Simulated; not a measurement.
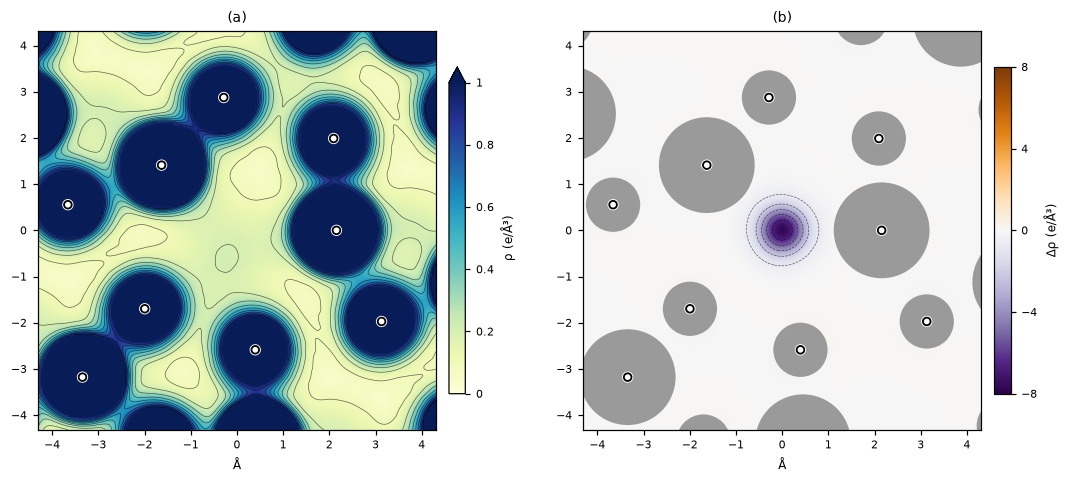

A point defect in HfO2, in a 48-site supercell (relaxed): (a) valence pseudo-density and (b) its difference from the perfect crystal, on a plane through the defect site (centre) and two of its neighbours; periodic copies of the defect may show near the edges. Circles mark nuclei; grey discs cover the cores in (b).

Host space group P2_12_12; k mesh 2×2×2, Gaussian smearing of 0.05 eV; spin-polarised. The host cell comes from a database of computed structures, not from a measurement. Periodic copies of the defect are only 8.7 Å apart, so its states may overlap. The defect started at one place with small seeded moments; other sites and spin states weren't tried.

Level of theory: DFT PBE, scalar-relativistic, plane waves, PAW.

> Which defect is it: an oxygen vacancy, a hafnium vacancy or interstitial H?

An oxygen vacancy: the site holds no atom, and the density that its bonds or shells gave is missing. Counted by group (filled d shells left out), the cell holds 6 valence electrons fewer than the perfect one, and no moment.

Cost: 3 timed runs behind this (inputs of 47 to 48 atoms) took 20 s to 4.1 min of wall time each, on 4 threads of Intel Xeon Platinum 8259CL (Skylake/Cascade Lake). The machines were shared, so the times are rough. The program was a development build.
